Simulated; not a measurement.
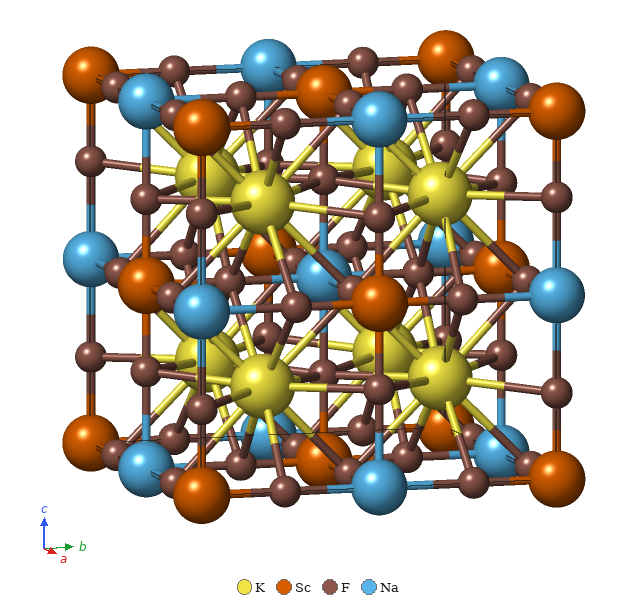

We look at a ball-and-stick model of the crystal slightly off an axis. Lines trace the edges of the conventional unit cell. Cell: a = 8.59 Å, b = 8.59 Å, c = 8.59 Å, α = 90.00°, β = 90.00°, γ = 90.00°.

Provenance: a structure as deposited in the Crystallography Open Database, scaled to 104.2 % of the listed volume; not relaxed. It was the input of a calculation with the program.

**Give a description of the structure.**

Formula: K$_{2}$NaScF$_{6}$. The space group is Fm-3m (No. 225); the lattice is face-centred cubic. The arrangement is known as double perovskite (elpasolite, K₂NaAlF₆ type). The cell comprises 4 formula units: 8 K, 4 Na, 4 Sc, 24 F. About every K there are twelve F in a cuboctahedral arrangement at about 3.0 Å. Sc is surrounded by six F in an octahedral arrangement at about 2.0 Å. Each F has four K, one Sc and one Na in a distorted octahedral arrangement (about 3.0 Å to K, 2.0 Å to Sc, 2.3 Å to Na). Na bonds to six F in an octahedral arrangement at about 2.3 Å. With all bonds counted the structure is a three-dimensional framework. Leaving out the bonds to K and Na, what remains is separate ScF6 groups.

Level of theory and settings: DFT, PAW plane waves, PBE, a 420 eV plane-wave basis, k-points about 0.25 Å⁻¹ apart, Fermi-Dirac smearing of 0.1 eV, no spin polarisation.

**Is it conducting or gapped at this level?**

An insulator at this level, with a gap of 6.79 eV on the k-mesh.

**What net charge does each kind of atom have (Bader)?**

K +0.90 e; Na +0.89 e; Sc +2.15 e; F -0.81 e.

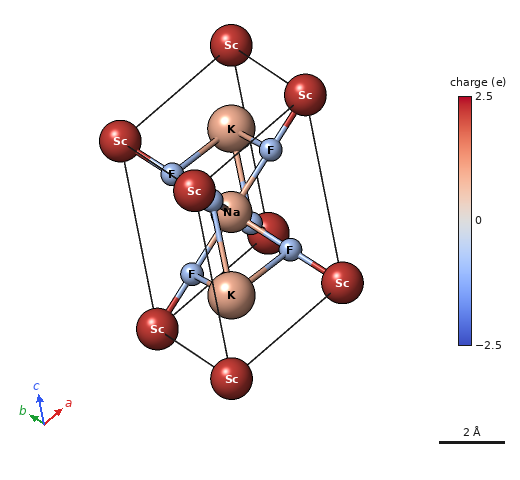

The atoms coloured by those charges. The run's cell of 10 atoms is drawn, so axes and origin can differ from the first picture.

**Is the structure relaxed at this level of theory?**

No. The largest force is 0.23 eV/Å, on F. The pressure is 0.8 GPa, so the cell would expand.

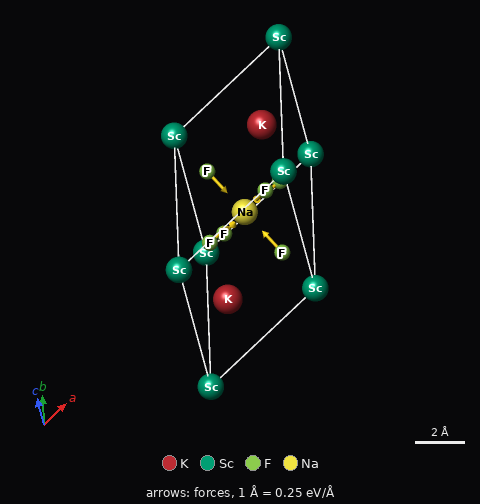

The forces as arrows. The run's cell of 10 atoms is drawn, so axes and origin can differ from the first picture.

Run time: the run behind this (10 atoms in its input) needed 55 s on one thread (processor not recorded). The program was a development build.
